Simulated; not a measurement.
**Cd₂SeS: density, localisation and related maps**

```
Cd Se S
1.0
     4.11750    0.00000    0.00000
    -2.05875    3.56586    0.00000
     0.00000    0.00000    6.37224
Cd Se S
2 1 1
Direct
  0.00000 0.00000 0.48915
  0.33333 0.66667 0.01046
  0.33333 0.66667 0.62637
  0.00000 0.00000 0.12202
```

Space group P3m1; a cell that goes back to a database of computed crystals (as listed there, or changed since), not necessarily the ambient phase; not relaxed (largest force 1.0 eV/Å); computed pressure about 13 GPa in this cell.

Level of theory: DFT PBE, scalar-relativistic, plane waves, PAW.

In a PAW calculation such maps are meaningful between the atoms, not at the nuclei.

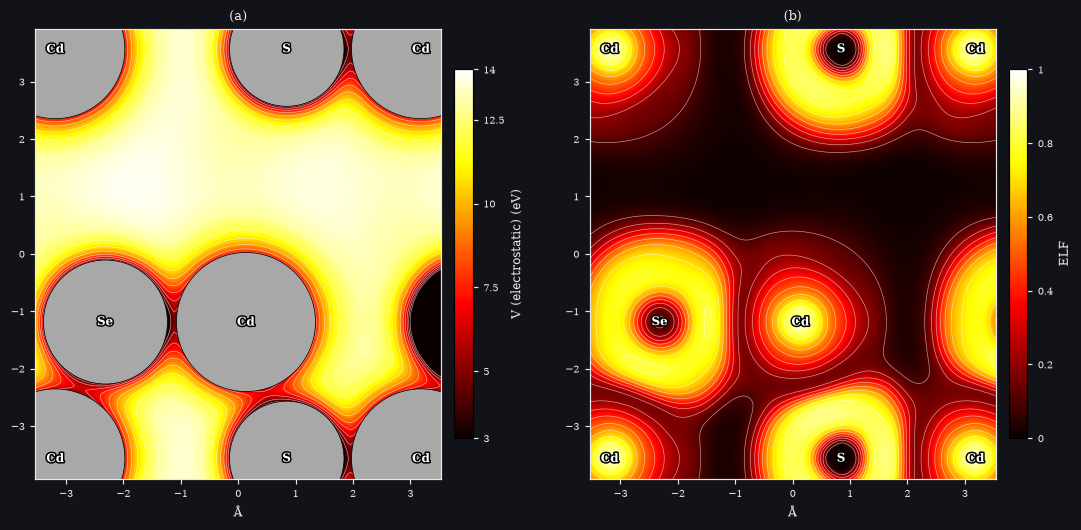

Figure 1. (a) electrostatic potential energy of an electron; (b) ELF on the (110) plane of the conventional cell. Grey discs cover the atomic cores in the potential map.

**What do the fields say about this system?**

- The plane passes through Cd, Se and S nuclei.
- Cd–S (2.34 Å): the ELF peaks at about 0.85 in the valence shell of S, 0.8 Å from its nucleus, and is about 0.35 at the midpoint.
- Cd–Se (2.45 Å): the ELF is about 0.35 at the midpoint.
- Cd–S (2.48 Å): the ELF peaks at about 0.90 in the valence shell of S, 0.8 Å from its nucleus, and is about 0.30 at the midpoint.
- Cd–Se (2.53 Å): the ELF is about 0.35 at the midpoint.
- The features right at Cd lie inside the PAW spheres, where the map follows smoothed inner orbitals and isn't to be read closely.
- Outside the cores the potential energy rises away from the atoms and is highest about 2.4 Å from the nearest atoms; its zero is arbitrary.

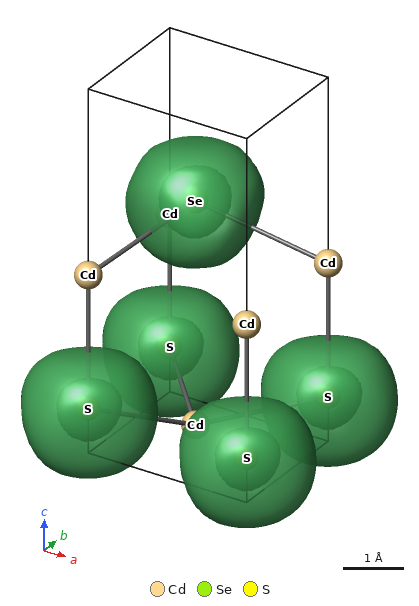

Figure 2. Isosurface of the ELF at 0.7 (green), seen slightly off an axis. Only the valence region is drawn (cores and ρ < 0.01 e/Å³ removed). Sticks mark near contacts.

**Describe the localisation domains.**

At this value the surface marks out one region wrapped around S (its valence shell) and one region wrapped around Se (its valence shell), counted in one cell of 4 atoms. Any copies at cell faces, edges or corners count once.

**Does the calculation give a band gap?**

It is gapped, with a Kohn–Sham gap of 1.2 eV at the computed k-points, an upper bound to the gap of this method.

Time and hardware: the PBE single point behind this (4 atoms in its input) took 30 s of wall time on one thread of Arm Neoverse N1, with a peak memory of 0.38 GiB. The command was `dft run input.yaml --threads 1 --pin off --max-ram 2048MiB --backend cpu --events-out ev --progress --plain --runs-dir out`. The host was shared with other jobs. The program was a development build.
